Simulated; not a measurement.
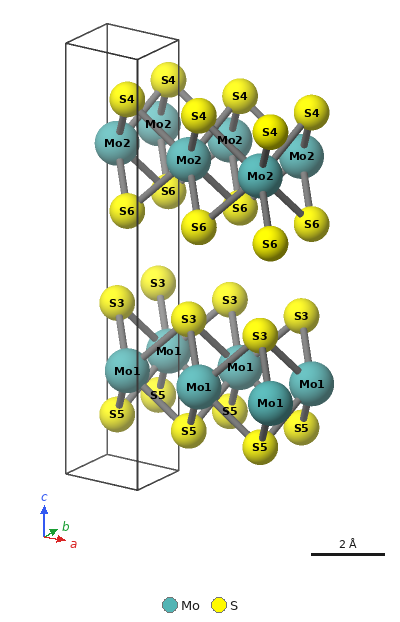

Figure 1. The structure as given in the input (ball-and-stick view of the cell of the calculation, repeated 3 × 2 × 1, seen slightly off an axis; atoms are numbered from 1 in the order of the input). Near neighbours in the crystal (not all of them lie inside the picture): Mo has 6 S at 2.40 Å; S has 3 Mo at 2.40 Å.

## Two runs on MoS2

System: MoS2 (6 atoms in the cell).
Method of run 1: DFT PBE+D3(BJ), scalar-relativistic, plane waves, PAW, no spin polarisation.

The structure derives from a Materials Project entry. Text and figures count atoms from 1; the logs count them from 0 in places.

## Input, run 1
```yaml
crystal:
  lattice:
    - [3.1493187291, 0.0, 0.0]
    - [-1.5746593646, 2.727390024, 0.0]
    - [0.0, 0.0, 12.0936387287]
  atoms:
    - { symbol: Mo, position: [0.6666666667, 0.3333333333, 0.2498137231] }
    - { symbol: Mo, position: [0.3333333333, 0.6666666667, 0.7501862769] }
    - { symbol: S, position: [0.3333333333, 0.6666666667, 0.3793029276] }
    - { symbol: S, position: [0.6666666667, 0.3333333333, 0.8796748025] }
    - { symbol: S, position: [0.3333333333, 0.6666666667, 0.1203251975] }
    - { symbol: S, position: [0.6666666667, 0.3333333333, 0.6206970724] }
basis:
  ecutwfc: 420
kpoints:
  mp_grid: { grid: [12, 12, 4] }
hamiltonian:
  xc: pbe
  dispersion: d3bj
scf:
  occupations: { method: gaussian, width: 0.02 }
output:
  forces: true
  stress: true
  eigenvalues: true
relax:
  adjacent_minimum: "off"
  f_tol: 0.005
  max_steps: 80
  cell: { stress_tol: 0.05 }
```

Launched with:
```bash
dft run input.yaml --threads 1 --pin off --max-ram 3072MiB --backend cpu --events-out ev --progress --plain --runs-dir out
```

Hardware: 1 thread of an Arm (aarch64) CPU, shared host.

## Output, shortened to warnings, some set-up lines, iterations and results (run 1)
```
Basis set: ecut = 420 eV, 2009 PW (Γ), exchange–correlation on 48×48×162 points (8 copies of the dense FFT grid, shifted against one another)
Symmetry: 12 space group operations
k-points: 69 of 576
Initial density: superposition of atomic densities (neutral atoms: chi_scale 0, normalization atom), corrected by the library's trained network
[...]
SCF iter   1: F=—  HF=-13528.084989 eV  |F-HF|=—  |Δ(HF+E_count)|=         —  Δρ=5.67e-3  dr2=9.17e-3  ethr=1.77e-3  ⟨swp⟩=7.0  Hψ=9804  notcnv=0
SCF iter   2: F=—  HF=-13528.093352 eV  |F-HF|=—  |Δ(HF+E_count)|=   8.36e-3  Δρ=3.24e-3  dr2=2.75e-3  ethr=1.76e-5  ⟨swp⟩=2.0  Hψ=4311  notcnv=0  defer=104
SCF iter   3: F=—  HF=-13528.097983 eV  |F-HF|=—  |Δ(HF+E_count)|=   4.63e-3  Δρ=2.05e-4  dr2=6.33e-5  ethr=5.28e-6  ⟨swp⟩=2.0  Hψ=3448  notcnv=0  defer=104
SCF iter   4: F=—  HF=-13528.098011 eV  |F-HF|=—  |Δ(HF+E_count)|=   2.83e-5  Δρ=7.95e-5  dr2=8.55e-6  ethr=1.22e-7  ⟨swp⟩=2.9  Hψ=3916  notcnv=0  defer=104
SCF iter   5: F=—  HF=-13528.098014 eV  |F-HF|=—  |Δ(HF+E_count)|=   2.96e-6  Δρ=1.34e-5  dr2=1.57e-7  ethr=1.64e-8  ⟨swp⟩=2.0  Hψ=3060  notcnv=0  defer=104
[... 6 lines ...]
SCF iter   4: F=—  HF=-13528.098014 eV  |F-HF|=—  |Δ(HF+E_count)|=  9.40e-10  Δρ=4.54e-7  dr2=3.19e-10  ethr=1.95e-12  ⟨swp⟩=2.0  Hψ=3214  notcnv=0
SCF iter   5: F=—  HF=-13528.098014 eV  |F-HF|=—  |Δ(HF+E_count)|=  3.82e-11  Δρ=2.19e-7  dr2=6.36e-11  ethr=1.00e-12  ⟨swp⟩=2.2  Hψ=2927  notcnv=0
SCF iter   6: F=-13528.098014 eV  HF=-13528.098014 eV  |F-HF|=1.82e-12  |Δ(HF+E_count)|=  9.09e-12  Δρ=6.51e-8  dr2=5.44e-12  ethr=1.00e-12  ⟨swp⟩=4.0  Hψ=6954  notcnv=0
SCF 2 converged in 6 iterations: F = -13528.098014 eV  dr2 = 5.44e-12
relax step   2: F+E_penalty+E_count = -13528.09801441 eV  Δ(F+E_penalty+E_count) = -6.381e-9 eV  max|allowed force component| = 4.263e-3 eV/Å  Δτ_max = 0.0000 Å  P = -0.022 …
basis re-selected at this cell: Δ(F+E_penalty+E_count) = -6.381e-9 eV, ΔP = +0.000 GPa vs the last step (what re-selecting the basis moved, of the pressure what is left beyond the Pulay correction that the steps carried, after the strain that the cell walked since its last selection, with what the …
SCF converged after 6 iterations
Free energy (F): -13528.098014 eV
Harris-Foulkes:  -13528.098014 eV  (|F-HF|=1.82e-12)
Internal energy: -13528.098014 eV  (E = F + TS)
E sigma→0 (E₀):  -13528.098014 eV
Fermi energy:    11.856359 eV
--- Per-component energies (eV) ---
  E_band       = -287.004355
  E_kinetic    = 1314.439687
  E_local      = -3762.900220  (includes V_loc(G=0)·N_el)
  E_nonlocal   = 398.549362
  E_hartree    = 1440.603032
  E_xc         = -758.051539
  E_vxc        = -811.456149  (∫ρ·V_xc dr)
  E_paw        = -8803.188141  (= ΣΔE_a)
  E_vpaw       = -306.843283  (= ΣTr[D̂ρ^β])
  E_aug_tail   = 0.000085  (compensation charges beyond the density's cutoff)
  E_ewald      = -3354.925403
  E_disp       = -2.624876  (pairwise vdW)
  E_smearing   = -0.000000  (= −TS)
  E_closure    = -0.000000  (closes the sum)
  Σ components = -13528.098014   (vs F -13528.098014, Δ=0.00e0)
--- Forces (eV/Å), atoms counted from 1 ---
  atom   1  Mo     0.00000000    -0.00000000     0.00114618
  atom   2  Mo    -0.00000000     0.00000000    -0.00114618
  atom   3  S      0.00000000    -0.00000000    -0.00024963
  atom   4  S     -0.00000000     0.00000000    -0.00426284
  atom   5  S      0.00000000     0.00000000     0.00426284
  atom   6  S     -0.00000000     0.00000000     0.00024963
  max |Σ_I F_I| component: 1.04e-17 eV/Å
--- Stress (GPa, compression-positive) ---
       -0.012521      -0.000000       0.000000
       -0.000000      -0.012521       0.000000
        0.000000       0.000000      -0.042411
  P = ⅓ Tr σ = -0.0225 GPa (-0.225 kbar)
--- Relaxed structure (1 steps of the walk, 1 accepted, 1 SCFs on fresh bases) ---
  F+E_penalty+E_count = -13528.09801441 eV   max|allowed force component| = 4.263e-3 eV/Å   (the final SCF, on the basis selected at the relaxed cell)
  cell:  # Å, volume = 103.8773 Å³
    - [3.1493187290915, 2.8867532479873313e-11, 0.0]
    - [-1.5746593645707498, 2.7273900239929274, 0.0]
    - [0.0, 0.0, 12.0936387287]
  atoms:
[...]
```

The input of run 2 differs as follows (lines with − go, lines with + come):
```diff
-  dispersion: d3bj
+  dispersion: d3bjatm
+  initial_density: { chi_scale: 0.0 }
```

Predict how the results change.

The total energies belong to different models, so their difference says nothing on which is more stable or more accurate. The gap on the mesh goes from 0.79 to 0.84 eV. The volume per atom goes from 17.31 to 17.54 Å³. The SCF takes 37 iterations over all geometry steps against 12. The two runs start from different initial densities, which also moves the count.

## Output, shortened to warnings, some set-up lines, iterations and results (run 2)
```
Basis set: ecut = 420 eV, 2009 PW (Γ), exchange–correlation on 48×48×162 points (8 copies of the dense FFT grid, shifted against one another)
Symmetry: 12 space group operations
k-points: 69 of 576
Initial density: superposition of atomic densities (chi_scale 0, normalization cell)
[...]
SCF iter   1: F=—  HF=-13530.713557 eV  |F-HF|=—  |Δ(HF+E_count)|=         —  Δρ=8.91e-2  dr2=1.25e1  ethr=3.10e-3  ⟨swp⟩=7.0  Hψ=10078  notcnv=0
SCF iter   2: F=—  HF=-13528.215514 eV  |F-HF|=—  |Δ(HF+E_count)|=    2.50e0  Δρ=2.87e-2  dr2=1.83e0  ethr=3.10e-3  ⟨swp⟩=3.0  Hψ=5112  notcnv=0  defer=106
SCF iter   3: F=—  HF=-13527.986502 eV  |F-HF|=—  |Δ(HF+E_count)|=   2.29e-1  Δρ=1.71e-2  dr2=3.84e-1  ethr=3.10e-3  ⟨swp⟩=1.6  Hψ=2857  notcnv=0  defer=106
SCF iter   4: F=—  HF=-13527.908480 eV  |F-HF|=—  |Δ(HF+E_count)|=   7.80e-2  Δρ=2.65e-3  dr2=1.01e-2  ethr=7.38e-4  ⟨swp⟩=2.2  Hψ=3538  notcnv=0  defer=105
SCF iter   5: F=—  HF=-13527.910043 eV  |F-HF|=—  |Δ(HF+E_count)|=   1.56e-3  Δρ=1.29e-3  dr2=2.43e-3  ethr=1.94e-5  ⟨swp⟩=2.0  Hψ=3696  notcnv=0  defer=105
[... 37 lines ...]
SCF iter   3: F=—  HF=-13527.912569 eV  |F-HF|=—  |Δ(HF+E_count)|=   1.52e-5  Δρ=3.57e-6  dr2=2.11e-8  ethr=7.97e-11  ⟨swp⟩=2.0  Hψ=3966  notcnv=0
SCF iter   4: F=—  HF=-13527.912569 eV  |F-HF|=—  |Δ(HF+E_count)|=   6.55e-8  Δρ=5.72e-7  dr2=3.44e-10  ethr=4.06e-11  ⟨swp⟩=2.2  Hψ=2726  notcnv=0
SCF iter   5: F=-13527.912569 eV  HF=-13527.912569 eV  |F-HF|=6.00e-11  |Δ(HF+E_count)|=  5.07e-10  Δρ=1.72e-7  dr2=3.65e-11  ethr=1.00e-12  ⟨swp⟩=5.0  Hψ=7975  notcnv=0
SCF 5 converged in 5 iterations: F = -13527.912569 eV  dr2 = 3.65e-11
relax step   5: F+E_penalty+E_count = -13527.91256861 eV  Δ(F+E_penalty+E_count) = -1.695e-4 eV  max|allowed force component| = 6.393e-4 eV/Å  Δτ_max = 0.0000 Å  P = +0.001 …
basis re-selected at this cell: Δ(F+E_penalty+E_count) = -1.695e-4 eV, ΔP = -0.000 GPa vs the last step (what re-selecting the basis moved, of the pressure what is left beyond the Pulay correction that the steps carried, after the strain that the cell walked since its last selection, with what the …
SCF converged after 5 iterations
Free energy (F): -13527.912569 eV
Harris-Foulkes:  -13527.912569 eV  (|F-HF|=6.00e-11)
Internal energy: -13527.912569 eV  (E = F + TS)
E sigma→0 (E₀):  -13527.912569 eV
Fermi energy:    11.631441 eV
--- Per-component energies (eV) ---
  E_band       = -297.957624
  E_kinetic    = 1313.736477
  E_local      = -3845.386613  (includes V_loc(G=0)·N_el)
  E_nonlocal   = 398.487593
  E_hartree    = 1476.532409
  E_xc         = -757.767988
  E_vxc        = -811.063973  (∫ρ·V_xc dr)
  E_paw        = -8803.150177  (= ΣΔE_a)
  E_vpaw       = -306.796266  (= ΣTr[D̂ρ^β])
  E_aug_tail   = 0.000075  (compensation charges beyond the density's cutoff)
  E_ewald      = -3307.957787
  E_disp       = -2.406558  (pairwise vdW)
  E_smearing   = -0.000000  (= −TS)
  E_closure    = 0.000000  (closes the sum)
  Σ components = -13527.912569   (vs F -13527.912569, Δ=0.00e0)
--- Forces (eV/Å), atoms counted from 1 ---
  atom   1  Mo    -0.00000000     0.00000000     0.00017557
  atom   2  Mo     0.00000000    -0.00000000    -0.00017557
  atom   3  S     -0.00000000     0.00000000     0.00039071
  atom   4  S      0.00000000    -0.00000000    -0.00063935
  atom   5  S      0.00000000     0.00000000     0.00063935
  atom   6  S      0.00000000    -0.00000000    -0.00039071
  max |Σ_I F_I| component: 3.47e-18 eV/Å
--- Stress (GPa, compression-positive) ---
       -0.003404      -0.000000      -0.000000
       -0.000000      -0.003404      -0.000000
       -0.000000      -0.000000       0.009494
  P = ⅓ Tr σ = 0.0009 GPa (0.009 kbar)
--- Relaxed structure (4 steps of the walk, 3 accepted, 1 SCFs on fresh bases) ---
  F+E_penalty+E_count = -13527.91256861 eV   max|allowed force component| = 6.393e-4 eV/Å   (the final SCF, on the basis selected at the relaxed cell)
  cell:  # Å, volume = 105.2502 Å³
[...]
```

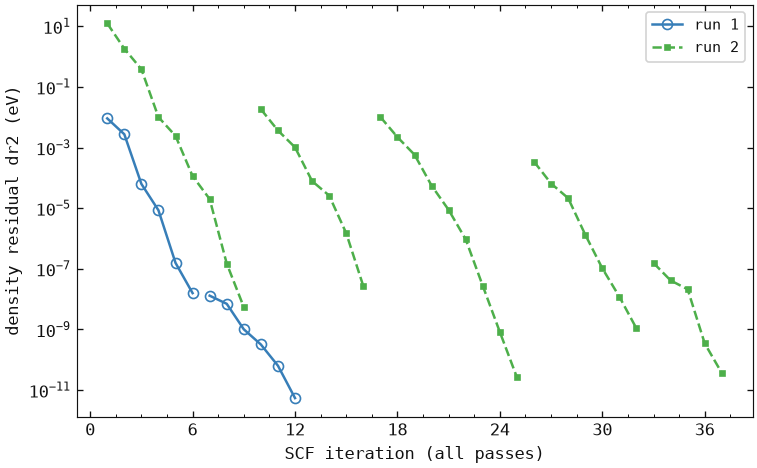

Figure 2. Convergence of the two runs: density residual dr2 against the SCF iteration. A break in a curve parts two SCF passes. Run 1 takes 12 iterations in all, and run 2 takes 37.

## The two runs side by side

| quantity | run 1 | run 2 |
| --- | --- | --- |
| outcome | converged | converged |
| free energy per atom (eV) | −2254.6830 | −2254.6521 |
| gap on the mesh (eV) | 0.79 | 0.84 |
| pressure (GPa) | −0.02 | 0.00 |
| volume per atom (Å³) | 17.31 | 17.54 |
| largest force (eV/Å) | 0.004 | 0.001 |
| SCF iterations | 12 | 37 |
| irreducible k-points | 69 | 69 |
| wall time (shared host) | 25 s | 67 s |
